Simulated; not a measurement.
Geometry relaxation, with input and output: SiC (part 1 of 3)

- system: SiC (slab, 12 atoms in the cell)
- method: DFT PBE, scalar-relativistic, plane waves, PAW, no spin polarisation

The structure derives from an entry of the Crystallography Open Database. It belongs to a series of runs on one base structure; here: (0 0 1) slab, atoms relaxed. Figures and captions count atoms from 1; the log counts them from 0 in places.

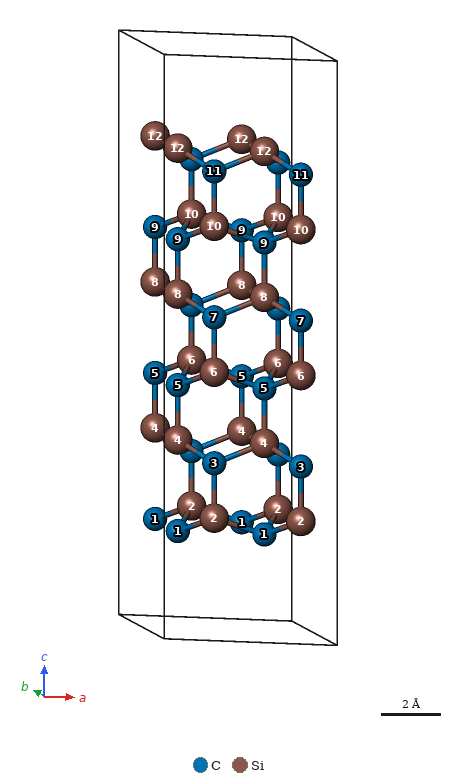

The input geometry (ball-and-stick view of the 2 × 2 repeat of the cell, with the vacuum cut short, seen slightly off an axis; atoms are numbered from 1 in the order of the input). An atom can appear more than once, as a periodic image. Near neighbours in the periodic cell (some may lie outside the picture): C has 3 Si at 1.89 Å; Si has 4 C at 1.89 to 1.91 Å; C has 4 Si at 1.89 to 1.91 Å; Si has 3 C at 1.89 Å.

## Input
```yaml
crystal:
  lattice:
    - [3.0917664104, 0.0, 0.0]
    - [-1.5458832052, 2.6775482539, 0.0]
    - [0.0, 0.0, 28.3148762731]
  atoms:
    - { symbol: C, position: [0.3333333333, 0.6666666667, 0.264878431] }
    - { symbol: Si, position: [0.6666666667, 0.3333333333, 0.2871219802] }
    - { symbol: C, position: [0.6666666667, 0.3333333333, 0.3544783487] }
    - { symbol: Si, position: [0.3333333333, 0.6666666667, 0.376721898] }
    - { symbol: C, position: [0.3333333333, 0.6666666667, 0.4440782665] }
    - { symbol: Si, position: [0.6666666667, 0.3333333333, 0.4663218158] }
    - { symbol: C, position: [0.6666666667, 0.3333333333, 0.5336781842] }
    - { symbol: Si, position: [0.3333333333, 0.6666666667, 0.5559217335] }
    - { symbol: C, position: [0.3333333333, 0.6666666667, 0.623278102] }
    - { symbol: Si, position: [0.6666666667, 0.3333333333, 0.6455216513] }
    - { symbol: C, position: [0.6666666667, 0.3333333333, 0.7128780198] }
    - { symbol: Si, position: [0.3333333333, 0.6666666667, 0.735121569] }
basis:
  ecutwfc: 420
kpoints:
  mp_grid: { grid: [9, 9, 1] }
hamiltonian:
  xc: pbe
scf:
  occupations: { method: gaussian, width: 0.05 }
output:
  forces: true
  eigenvalues: true
  write_density: true
  write_potential: true
  elf: true
  volumetric_format: npy
relax:
  adjacent_minimum: "off"
  f_tol: 0.02
  max_steps: 60
efield:
  axis: 3
  dipole_correction: true
  ramp_width: 0.04
```

Run as:
```bash
dft run input.yaml --threads 1 --pin off --max-ram 2560MiB --backend cpu --events-out ev --progress --plain --runs-dir out
```

## Log
```
Engine: dft, x86_64-unknown-linux-gnu
Pseudopotentials: kind: paw
Pseudopotential: C, paw, valence charge 4, recommended cutoff 420 eV (normal), C.paw
Pseudopotential: Si, paw, valence charge 4, recommended cutoff 420 eV (normal), Si.paw
Functional definition: PBE
  parameter kappa = 0.804
  parameter beta = 0.06672455060314922
  exchange = pbe_x(kappa = kappa, mu = beta*pi^2/3)
  correlation = pbe_c(beta = beta)
Crystal: 12 atoms, lattice volume = 234.401 Å³
Basis set: ecut = 420 eV, 4583 PW (Γ), exchange–correlation on 48×48×384 points (8 copies of the dense FFT grid, shifted against one another)
Bands: 36, of which v1, the nominal top of the filled ones, is band 24 counted from 1 (23 counted from 0)
Symmetry: 6 space group operations
Space group: P3m1 (ITA 156), of the structure as read, at distance tolerance 6.2e-5 Å
k-points: 12 of 81 (time reversal used)
Non-local potential: C, projectors of the file, l = 0: 2, l = 1: 2, l = 2: 1
Non-local potential: Si, projectors of the file, l = 0: 2, l = 1: 2, l = 2: 2
PAW form: soft (Blöchl's): semilocal exchange-correlation on the pseudo side does not see the compensation charge
PAW one-centre angular grid: C, 110 points (default); XC on 64 Gauss nodes
PAW one-centre angular grid: Si, 110 points (default); XC on 64 Gauss nodes
Initial density: superposition of atomic densities (neutral atoms: chi_scale 0, normalization atom), corrected by the library's trained network
Initial wavefunctions: pseudopotential atomic-orbital guess
Functional: x = pbe(κ = 0.804, μ = 0.2195149727645171), c = pbe(β = 0.06672455060314922)
SCF iter   1: F=—  HF=-5319.099575 eV  |F-HF|=—  |Δ(HF+E_count)|=         —  Δρ=2.95e-2  dr2=6.72e1  ethr=1.77e-3  p=0.153 e·Å  D=1.18e-1 V/Å  ΔV_dip=-3.34 eV  dr2_dipole=7.30e1  V_vac-E_F(+/−)=4.06/7.40 eV  ⟨swp⟩=8.3  Hψ=2705  notcnv=0  defer=42
efield: sawtooth ramp at fractional position 0.9800 (placed from the atoms, in the widest stretch of the axis that holds none; the zero of the levels goes with the place), width 0.0400; the density the first Hamiltonian is built on has a dipole p = 0.153 e·Å; the dipole correction subtracts the counter field D = 1.18e-1 V/Å, which shifts the + side's vacuum level by -3.34 eV against the − side's; the planar-averaged density in the ramp window peaks in size at 9.3e-5 e/Å³
preconditioner: auto → LDOS  [insulator: Δε(μ)=0.184 eV  Ē_g=11.066 eV  σ=0.050 eV  W_gap=0.53  n_scr=18 (ndim 8)  ℏωp=16.8 eV  f_vac=0.401  D(μ)=5.55/eV (n_scr^D=18)  ε∞_Penn≈3.3  β→1.0]
SCF iter   2: F=—  HF=-5445.705755 eV  |F-HF|=—  |Δ(HF+E_count)|=    1.27e2  Δρ=1.85e-1  dr2=5.32e3  ethr=1.77e-3  p=-1.256 e·Å  D=-9.69e-1 V/Å  ΔV_dip=27.44 eV  dr2_dipole=3.79e3  V_vac-E_F(+/−)=27.58/0.13 eV  ⟨swp⟩=12.2  Hψ=2101  notcnv=0  defer=97  recentre
SCF iter   3: F=—  HF=-5318.961753 eV  |F-HF|=—  |Δ(HF+E_count)|=    1.27e2  Δρ=2.58e-2  dr2=4.87e1  ethr=1.77e-3  p=0.064 e·Å  D=4.96e-2 V/Å  ΔV_dip=-1.40 eV  dr2_dipole=5.15e1  V_vac-E_F(+/−)=5.74/7.14 eV  ⟨swp⟩=5.7  Hψ=1907  notcnv=0  defer=69
SCF iter   4: F=—  HF=-5318.589898 eV  |F-HF|=—  |Δ(HF+E_count)|=   3.72e-1  Δρ=3.03e-3  dr2=2.30e-1  ethr=1.77e-3  p=0.096 e·Å  D=7.43e-2 V/Å  ΔV_dip=-2.10 eV  dr2_dipole=2.20e-2  V_vac-E_F(+/−)=5.00/7.10 eV  ⟨swp⟩=2.4  Hψ=568  notcnv=0  defer=67
SCF iter   5: F=—  HF=-5318.613767 eV  |F-HF|=—  |Δ(HF+E_count)|=   2.39e-2  Δρ=1.68e-2  dr2=2.25e1  ethr=4.80e-4  p=0.094 e·Å  D=7.27e-2 V/Å  ΔV_dip=-2.06 eV  dr2_dipole=2.38e1  V_vac-E_F(+/−)=4.80/6.86 eV  ⟨swp⟩=3.6  Hψ=679  notcnv=0  defer=63  recentre
SCF iter   6: F=—  HF=-5318.579147 eV  |F-HF|=—  |Δ(HF+E_count)|=   3.46e-2  Δρ=6.28e-3  dr2=2.42e0  ethr=4.80e-4  p=0.084 e·Å  D=6.51e-2 V/Å  ΔV_dip=-1.84 eV  dr2_dipole=2.42e0  V_vac-E_F(+/−)=4.93/6.77 eV  ⟨swp⟩=1.3  Hψ=384  notcnv=0  defer=63
SCF iter   7: F=—  HF=-5318.743133 eV  |F-HF|=—  |Δ(HF+E_count)|=   1.64e-1  Δρ=2.61e-2  dr2=5.81e1  ethr=4.80e-4  p=0.098 e·Å  D=7.58e-2 V/Å  ΔV_dip=-2.15 eV  dr2_dipole=6.15e1  V_vac-E_F(+/−)=4.63/6.77 eV  ⟨swp⟩=2.5  Hψ=435  notcnv=0  defer=64  recentre
SCF iter   8: F=—  HF=-5318.590295 eV  |F-HF|=—  |Δ(HF+E_count)|=   1.53e-1  Δρ=1.27e-2  dr2=1.37e1  ethr=4.80e-4  p=0.087 e·Å  D=6.72e-2 V/Å  ΔV_dip=-1.90 eV  dr2_dipole=1.45e1  V_vac-E_F(+/−)=4.71/6.62 eV  ⟨swp⟩=2.0  Hψ=512  notcnv=0  defer=63
SCF iter   9: F=—  HF=-5318.565709 eV  |F-HF|=—  |Δ(HF+E_count)|=   2.46e-2  Δρ=1.75e-3  dr2=1.51e-1  ethr=4.80e-4  p=0.081 e·Å  D=6.23e-2 V/Å  ΔV_dip=-1.76 eV  dr2_dipole=1.27e-1  V_vac-E_F(+/−)=4.73/6.50 eV  ⟨swp⟩=1.3  Hψ=417  notcnv=0  defer=63
SCF iter  10: F=—  HF=-5318.588837 eV  |F-HF|=—  |Δ(HF+E_count)|=   2.31e-2  Δρ=1.30e-2  dr2=1.45e1  ethr=3.15e-4  p=0.093 e·Å  D=7.20e-2 V/Å  ΔV_dip=-2.04 eV  dr2_dipole=1.54e1  V_vac-E_F(+/−)=4.55/6.59 eV  ⟨swp⟩=1.8  Hψ=416  notcnv=0  defer=63  recentre
SCF iter  11: F=—  HF=-5318.564306 eV  |F-HF|=—  |Δ(HF+E_count)|=   2.45e-2  Δρ=1.46e-3  dr2=1.29e-1  ethr=3.15e-4  p=0.087 e·Å  D=6.75e-2 V/Å  ΔV_dip=-1.91 eV  dr2_dipole=1.38e-1  V_vac-E_F(+/−)=4.60/6.51 eV  ⟨swp⟩=1.3  Hψ=373  notcnv=0  defer=63
SCF iter  12: F=—  HF=-5318.564616 eV  |F-HF|=—  |Δ(HF+E_count)|=   3.10e-4  Δρ=1.59e-3  dr2=2.02e-1  ethr=2.69e-4  p=0.088 e·Å  D=6.77e-2 V/Å  ΔV_dip=-1.92 eV  dr2_dipole=2.15e-1  V_vac-E_F(+/−)=4.59/6.51 eV  ⟨swp⟩=1.3  Hψ=435  notcnv=0  defer=63
SCF iter  13: F=—  HF=-5318.564461 eV  |F-HF|=—  |Δ(HF+E_count)|=   1.55e-4  Δρ=1.04e-3  dr2=9.91e-2  ethr=2.69e-4  p=0.088 e·Å  D=6.82e-2 V/Å  ΔV_dip=-1.93 eV  dr2_dipole=1.04e-1  V_vac-E_F(+/−)=4.59/6.52 eV  ⟨swp⟩=1.2  Hψ=371  notcnv=0  defer=63
SCF iter  14: F=—  HF=-5318.564268 eV  |F-HF|=—  |Δ(HF+E_count)|=   1.93e-4  Δρ=2.04e-4  dr2=4.45e-3  ethr=2.06e-4  p=0.089 e·Å  D=6.86e-2 V/Å  ΔV_dip=-1.94 eV  dr2_dipole=4.20e-3  V_vac-E_F(+/−)=4.58/6.52 eV  ⟨swp⟩=1.0  Hψ=369  notcnv=0  defer=63
SCF iter  15: F=—  HF=-5318.564303 eV  |F-HF|=—  |Δ(HF+E_count)|=   3.49e-5  Δρ=2.37e-4  dr2=2.48e-3  ethr=9.27e-6  p=0.089 e·Å  D=6.87e-2 V/Å  ΔV_dip=-1.94 eV  dr2_dipole=2.77e-3  V_vac-E_F(+/−)=4.57/6.52 eV  ⟨swp⟩=1.3  Hψ=436  notcnv=0  defer=63
SCF iter  16: F=—  HF=-5318.564299 eV  |F-HF|=—  |Δ(HF+E_count)|=   4.04e-6  Δρ=1.37e-4  dr2=5.83e-4  ethr=5.17e-6  p=0.089 e·Å  D=6.86e-2 V/Å  ΔV_dip=-1.94 eV  dr2_dipole=6.54e-4  V_vac-E_F(+/−)=4.57/6.51 eV  ⟨swp⟩=1.0  Hψ=369  notcnv=0  defer=63
SCF iter  17: F=—  HF=-5318.564295 eV  |F-HF|=—  |Δ(HF+E_count)|=   3.62e-6  Δρ=5.22e-5  dr2=9.96e-5  ethr=1.21e-6  p=0.089 e·Å  D=6.84e-2 V/Å  ΔV_dip=-1.94 eV  dr2_dipole=1.08e-4  V_vac-E_F(+/−)=4.57/6.51 eV  ⟨swp⟩=1.3  Hψ=415  notcnv=0  defer=63
SCF iter  18: F=-5318.564294 eV  HF=-5318.564296 eV  |F-HF|=1.63e-6  |Δ(HF+E_count)|=   8.42e-7  Δρ=1.57e-5  dr2=1.66e-6  ethr=2.08e-8  p=0.089 e·Å  D=6.83e-2 V/Å  ΔV_dip=-1.93 eV  dr2_dipole=5.39e-7  V_vac-E_F(+/−)=4.58/6.51 eV  ⟨swp⟩=28.5  Hψ=5598  notcnv=0
SCF 1 converged in 18 iterations: F = -5318.564294 eV  dr2 = 1.66e-6
  greatest PAW one-centre occupation: 0.662 electrons in one spin orbital (limit 2), on the C atom at site 0 (counted from 0), in its partial waves of l = 0
relax step   1: F+E_penalty+E_count = -5318.56429419 eV  Δ(F+E_penalty+E_count) = +0.000e0 eV  max|allowed force component| = 2.682e0 eV/Å  Δτ_max = 0.0000 Å  (18 SCF iters, dr2 threshold 1.00e-5 eV, accepted)
Initial density: handed on by an earlier stage of this run
Initial wavefunctions: those handed on with the density
iter 1 solved again at ethr=4.34e-4 eV; its pass at ethr=3.10e-3 eV (dr2=2.09e-1 eV) is discarded
SCF iter   1: F=—  HF=-5318.871495 eV  |F-HF|=—  |Δ(HF+E_count)|=         —  Δρ=8.38e-3  dr2=3.76e-1  ethr=4.34e-4  p=0.089 e·Å  D=6.83e-2 V/Å  ΔV_dip=-1.93 eV  dr2_dipole=1.18e-1  V_vac-E_F(+/−)=4.52/6.46 eV  ⟨swp⟩=1.9  Hψ=1599  notcnv=0  defer=63
efield: sawtooth ramp at fractional position 0.9800 (handed on by an earlier solve), width 0.0400; the density the first Hamiltonian is built on has a dipole p = 0.089 e·Å; the dipole correction subtracts the counter field D = 6.83e-2 V/Å, which shifts the + side's vacuum level by -1.93 eV against the − side's; the planar-averaged density in the ramp window peaks in size at 4.8e-7 e/Å³
eigensolver tolerance schedule calibrated: the retry pair's looser diagonalisation under-reported the residual by θ = 0.44 (0.52/decade); ethr = c·dr2/N_el runs at the constant in force after the calibration composes with the one it found (an armed cap, an earlier calibration), c = 3.7e-3
preconditioner: auto → LDOS  [metal: Δε(μ)=0.033 eV  Ē_g=11.161 eV  σ=0.050 eV  W_gap=0.35  n_scr=18 (ndim 8)  ℏωp=16.8 eV  f_vac=0.407  D(μ)=14.25/eV (n_scr^D=154)  β→1.0]
SCF iter   2: F=—  HF=-5318.823826 eV  |F-HF|=—  |Δ(HF+E_count)|=   4.77e-2  Δρ=5.58e-3  dr2=4.96e-1  ethr=2.88e-5  p=0.083 e·Å  D=6.39e-2 V/Å  ΔV_dip=-1.81 eV  dr2_dipole=4.68e-1  V_vac-E_F(+/−)=4.50/6.31 eV  ⟨swp⟩=4.4  Hψ=1238  notcnv=0  defer=63
SCF iter   3: F=—  HF=-5318.817146 eV  |F-HF|=—  |Δ(HF+E_count)|=   6.68e-3  Δρ=1.08e-3  dr2=1.18e-2  ethr=2.88e-5  p=0.082 e·Å  D=6.30e-2 V/Å  ΔV_dip=-1.78 eV  dr2_dipole=2.24e-3  V_vac-E_F(+/−)=4.51/6.29 eV  ⟨swp⟩=2.3  Hψ=807  notcnv=0  defer=64
SCF iter   4: F=—  HF=-5318.818027 eV  |F-HF|=—  |Δ(HF+E_count)|=   8.81e-4  Δρ=6.15e-4  dr2=7.25e-3  ethr=9.02e-7  p=0.079 e·Å  D=6.07e-2 V/Å  ΔV_dip=-1.72 eV  dr2_dipole=8.65e-4  V_vac-E_F(+/−)=4.51/6.23 eV  ⟨swp⟩=3.1  Hψ=911  notcnv=0  defer=64
SCF iter   5: F=—  HF=-5318.817813 eV  |F-HF|=—  |Δ(HF+E_count)|=   2.14e-4  Δρ=5.73e-4  dr2=5.55e-3  ethr=5.55e-7  p=0.074 e·Å  D=5.75e-2 V/Å  ΔV_dip=-1.63 eV  dr2_dipole=5.23e-3  V_vac-E_F(+/−)=4.50/6.13 eV  ⟨swp⟩=3.2  Hψ=782  notcnv=0  defer=64
SCF iter   6: F=—  HF=-5318.817766 eV  |F-HF|=—  |Δ(HF+E_count)|=   4.69e-5  Δρ=4.83e-4  dr2=4.09e-3  ethr=4.25e-7  p=0.073 e·Å  D=5.62e-2 V/Å  ΔV_dip=-1.59 eV  dr2_dipole=3.78e-3  V_vac-E_F(+/−)=4.50/6.09 eV  ⟨swp⟩=2.0  Hψ=585  notcnv=0  defer=64
SCF iter   7: F=—  HF=-5318.817707 eV  |F-HF|=—  |Δ(HF+E_count)|=   5.88e-5  Δρ=3.39e-4  dr2=2.16e-3  ethr=3.13e-7  p=0.071 e·Å  D=5.51e-2 V/Å  ΔV_dip=-1.56 eV  dr2_dipole=1.95e-3  V_vac-E_F(+/−)=4.50/6.06 eV  ⟨swp⟩=2.2  Hψ=609  notcnv=0  defer=64
SCF iter   8: F=—  HF=-5318.817670 eV  |F-HF|=—  |Δ(HF+E_count)|=   3.66e-5  Δρ=1.59e-4  dr2=1.79e-4  ethr=1.66e-7  p=0.071 e·Å  D=5.47e-2 V/Å  ΔV_dip=-1.55 eV  dr2_dipole=2.34e-6  V_vac-E_F(+/−)=4.50/6.05 eV  ⟨swp⟩=2.0  Hψ=622  notcnv=0  defer=64
SCF iter   9: F=-5318.817625 eV  HF=-5318.817667 eV  |F-HF|=4.21e-5  |Δ(HF+E_count)|=   3.32e-6  Δρ=7.91e-5  dr2=4.75e-5  ethr=7.66e-9  p=0.071 e·Å  D=5.49e-2 V/Å  ΔV_dip=-1.56 eV  dr2_dipole=2.00e-6  V_vac-E_F(+/−)=4.50/6.05 eV  ⟨swp⟩=23.6  Hψ=5295  notcnv=0
SCF 2 converged in 9 iterations: F = -5318.817625 eV  dr2 = 4.75e-5
  greatest PAW one-centre occupation: 0.664 electrons in one spin orbital (limit 2), on the C atom at site 0 (counted from 0), in its partial waves of l = 0
relax step   2: F+E_penalty+E_count = -5318.81762487 eV  Δ(F+E_penalty+E_count) = -2.533e-1 eV  max|allowed force component| = 1.620e0 eV/Å  Δτ_max = 0.1243 Å  (9 SCF iters, dr2 threshold 1.00e-4 eV, accepted)
iter 1 solved again at ethr=2.35e-3 eV; its pass at ethr=3.10e-3 eV (dr2=1.13e0 eV) is discarded
```

Time and hardware: the PBE relaxation behind this (12 atoms in its input) needed 49 s (wall time) on one thread of Intel Xeon Platinum 8488C (Sapphire Rapids), with a peak memory of 0.51 GiB. The host was shared, and the program was a development build.
